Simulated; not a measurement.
# Energy of Mo along a strain of the cell

System: Mo (I4/mmm, 1 atom in the cell).
Method: DFT LDA, scalar-relativistic, plane waves, PAW, no spin polarisation.

The 6 runs differ only in the geometry, by a strain of the cell at fixed fractional positions. Against run 4, the strain is εxx = η. The structure derives from an entry of the Crystallography Open Database.

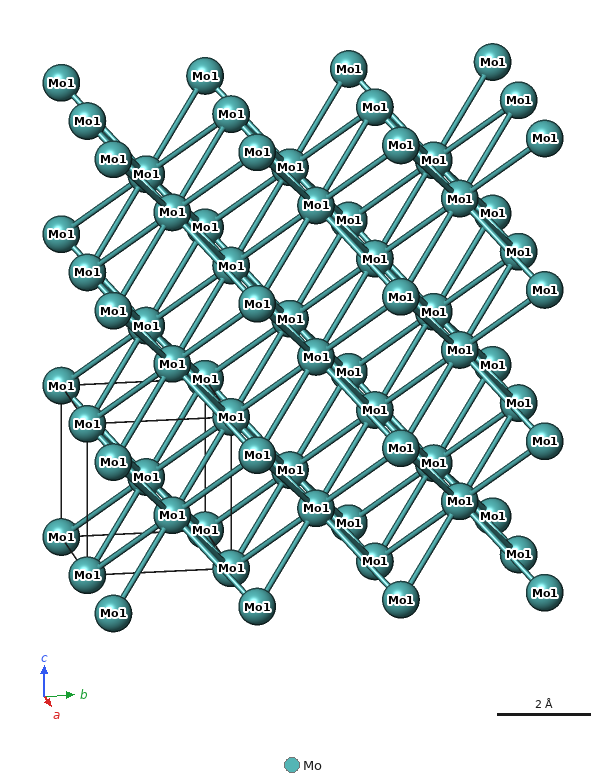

Figure 1. The structure of run 4 (ball-and-stick view of the cell 2 times as large as that of the calculation, set on its symmetry axes, repeated 2 × 3 × 3, seen slightly off an axis; atoms are numbered from 1 in the order of the input).

## Input of run 4
```yaml
crystal:
  lattice:
    - [-1.688825, 1.571, 1.571]
    - [1.688825, -1.571, 1.571]
    - [1.688825, 1.571, -1.571]
  atoms:
    - { symbol: Mo, position: [0.0, 0.0, 0.0] }
basis:
  ecutwfc: 650.0
kpoints:
  mp_grid: { grid: [22, 22, 22] }
hamiltonian:
  xc: lda
scf:
  occupations: { method: gaussian, width: 0.15 }
output:
  forces: true
  stress: true
  eigenvalues: true
```

Command:
```bash
dft run input.yaml --threads 1 --pin off --max-ram 2560MiB --backend cpu --events-out ev --progress --plain --runs-dir out
```

Lattice vectors (Å) and fractional positions of run 4:
```
  -1.688825    1.571000    1.571000
   1.688825   -1.571000    1.571000
   1.688825    1.571000   -1.571000
Mo  0.000000  0.000000  0.000000
```

Run 2 differs from it as follows:
```diff
-    - [-1.688825, 1.571, 1.571]
-    - [1.688825, -1.571, 1.571]
-    - [1.688825, 1.571, -1.571]
+    - [-1.453175, 1.571, 1.571]
+    - [1.453175, -1.571, 1.571]
+    - [1.453175, 1.571, -1.571]
```

## Results, with one run withheld

```tsv
run	strain parameter η (%)	free energy per atom, from the lowest run given (meV)	pressure (GPa)
1	−16.2791	161.74	27.47
2	−13.9535	?	?
3	−4.6512	0.00	−14.02
4	0.0000	132.07	−23.36
5	1.1628	176.06	−25.26
6	2.3256	223.55	−27.00
```

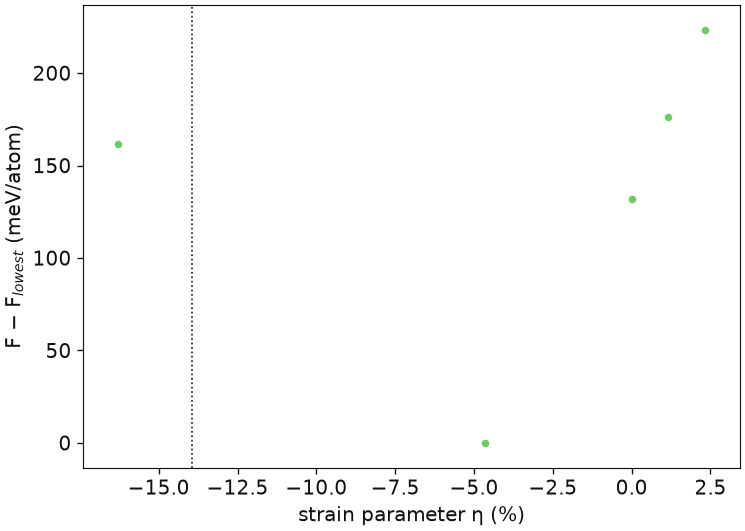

Figure 2. Free energy per atom of the runs given; the dotted line marks run 2.

Fit the runs given and predict run 2.

A cubic polynomial in the coordinate, fitted to the 5 runs given, misses them by at most 0.04 meV per atom. With x = η + 3.4884, it reads F = 25.341 + 24.214 x + 2.0198 x² − 0.055279 x³ (meV per atom). At run 2 it gives 56.50 meV per atom, and the run itself gives 55.41. The fit has its minimum at η = −8.4656 %.

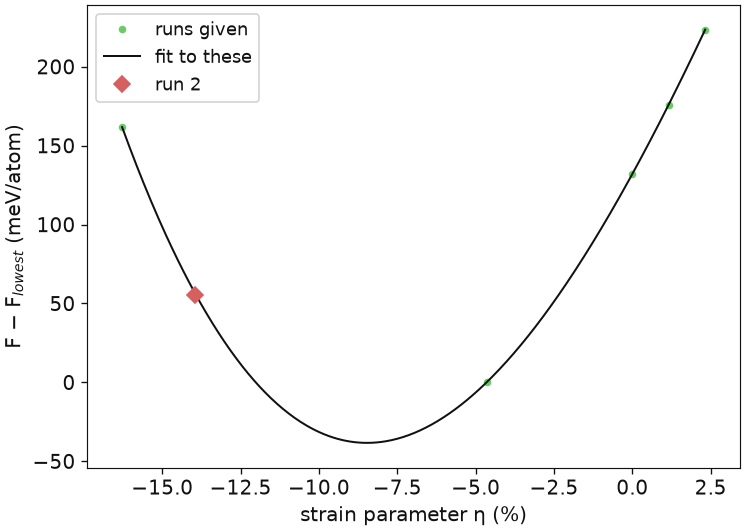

Figure 3. The fit and the withheld run.

## Output, shortened to warnings, some set-up lines, iterations and results (run 2)
```
Basis set: ecut = 650 eV, 555 PW (Γ)
Symmetry: 16 space group operations
k-points: 834 of 10648
Initial density: superposition of atomic densities (neutral atoms: chi_scale 0, normalization atom), corrected by the library's trained network
[...]
SCF iter   1: F=—  HF=-4842.763084 eV  |F-HF|=—  |Δ(HF+E_count)|=         —  Δρ=7.93e-3  dr2=1.96e-3  ethr=1.77e-3  ⟨swp⟩=5.0  Hψ=55107  notcnv=0
SCF iter   2: F=—  HF=-4842.762868 eV  |F-HF|=—  |Δ(HF+E_count)|=   2.16e-4  Δρ=3.85e-3  dr2=4.29e-4  ethr=1.40e-5  ⟨swp⟩=1.6  Hψ=17168  notcnv=0
SCF iter   3: F=—  HF=-4842.762808 eV  |F-HF|=—  |Δ(HF+E_count)|=   5.94e-5  Δρ=4.84e-4  dr2=2.53e-5  ethr=3.06e-6  ⟨swp⟩=2.3  Hψ=14832  notcnv=0
SCF iter   4: F=—  HF=-4842.762798 eV  |F-HF|=—  |Δ(HF+E_count)|=   1.08e-5  Δρ=9.60e-5  dr2=4.85e-7  ethr=1.80e-7  ⟨swp⟩=2.0  Hψ=13391  notcnv=0
SCF iter   5: F=-4842.762798 eV  HF=-4842.762798 eV  |F-HF|=9.29e-9  |Δ(HF+E_count)|=   5.58e-8  Δρ=2.06e-5  dr2=2.27e-8  ethr=3.46e-9  ⟨swp⟩=2.6  Hψ=14742  notcnv=0
SCF iter   6: F=-4842.762798 eV  HF=-4842.762798 eV  |F-HF|=1.00e-10  |Δ(HF+E_count)|=   3.45e-9  Δρ=2.32e-6  dr2=2.10e-10  ethr=1.62e-10  ⟨swp⟩=2.2  Hψ=32647  notcnv=0
SCF 1 converged in 6 iterations: F = -4842.762798 eV  dr2 = 2.10e-10
SCF converged after 6 iterations
Free energy (F): -4842.762798 eV
Harris-Foulkes:  -4842.762798 eV  (|F-HF|=1.00e-10)
Internal energy: -4842.755563 eV  (E = F + TS)
E sigma→0 (E₀):  -4842.759180 eV
Entropy (-TS):   -0.007235 eV (-7.235 meV/atom)
Fermi energy:    23.002829 eV
--- Per-component energies (eV) ---
  E_band       = -28.767756
  E_kinetic    = 445.450365
  E_local      = -728.199183  (includes V_loc(G=0)·N_el)
  E_nonlocal   = 148.412419
  E_hartree    = 242.102564
  E_xc         = -183.875719
  E_vxc        = -230.568426  (∫ρ·V_xc dr)
  E_paw        = -3089.868074  (= ΣΔE_a)
  E_vpaw       = -148.067739  (= ΣTr[D̂ρ^β])
  E_aug_tail   = -0.000004  (compensation charges beyond the density's cutoff)
  E_ewald      = -1677.250746
  E_core_change = 0.472816  (= ΣΔE_core)
  E_smearing   = -0.007235  (= −TS)
  E_closure    = -0.000000  (closes the sum)
  Σ components = -4842.762798   (vs F -4842.762798, Δ=0.00e0)
--- Forces (eV/Å), atoms counted from 1 ---
  atom   1  Mo     0.00000000    -0.00000000     0.00000000
  max |Σ_I F_I| component: 1.23e-32 eV/Å
--- Stress (GPa, compression-positive) ---
       35.182336       0.000000       0.000000
        0.000000       7.279609      -0.000000
        0.000000       0.000000       7.279609
  P = ⅓ Tr σ = 16.5805 GPa (165.805 kbar)
```

Run times: 6 timed runs behind this (LDA single point) took 12 to 22 s of wall time each (median 16 s), on one thread of Intel Xeon at 2.7 GHz. The hosts were shared, so the times are rough. The program was a development build.
